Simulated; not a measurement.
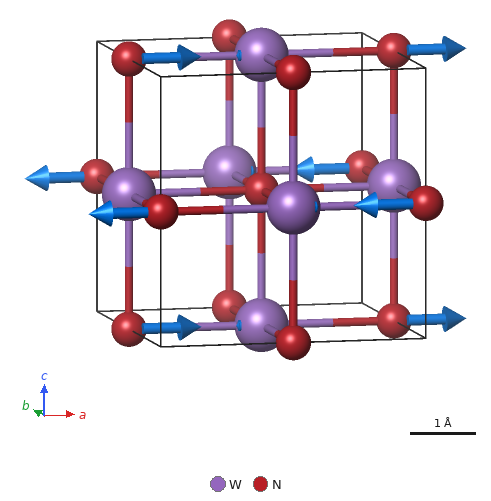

One vibrational mode of a crystal of W$_{3}$N$_{4}$ at the zone centre. The blue arrows give the relative displacements of the atoms. Style: ball-and-stick. Shown: the cell of the calculation, slightly off an axis.

Computed with an electronic-structure code, DFT PBE, scalar-relativistic, plane waves, PAW.

Input
```yaml
crystal:
  lattice:
    - [4.2172979731, 0.0, 0.0]
    - [0.0, 4.2172979731, 0.0]
    - [0.0, 0.0, 4.2172979731]
  atoms:
    - { symbol: W, position: [0.5, 0.5, 0.0] }
    - { symbol: W, position: [0.0, 0.5, 0.5] }
    - { symbol: W, position: [0.5, 0.0, 0.5] }
    - { symbol: "N", position: [0.5, 0.5, 0.5] }
    - { symbol: "N", position: [0.5, 0.0, 0.0] }
    - { symbol: "N", position: [0.0, 0.5, 0.0] }
    - { symbol: "N", position: [0.0, 0.0, 0.5] }
basis:
  ecutwfc: 420
kpoints:
  mp_grid: { grid: [8, 8, 8] }
hamiltonian:
  xc: pbe
scf:
  occupations: { method: fermi_dirac, width: 0.15 }
output:
  eigenvalues: true
phonons:
  method: dfpt
  eigenvectors: true
```

Command:
```bash
dft run input.yaml --threads 2 --pin off --max-ram 6144MiB --backend cpu --events-out ev --progress --plain --runs-dir out
```

The frequencies depend somewhat on the k-mesh and the smearing.

Give the symmetry, activity and frequency of this mode.

This is the T₂u mode (triply degenerate; one member of the set is drawn) at 50.3 meV, optical level 5 of 6, counted from below (2 lower levels are imaginary, so the structure is unstable), silent by symmetry (neither infrared- nor Raman-active). The N (1b) atoms stay at rest; all motion is along a; atoms of one kind move against one another, with no net shift of any sublattice; it stretches the shortest N–W bonds (2.11 Å); the kinetic energy is shared as N 94 %, W 6 %.

A run of the PBE phonon calculation behind this took 2 min on 2 threads of Arm Neoverse V1, with a peak memory of 1.3 GiB. The host was shared, so the time is rough. The program was a development build.
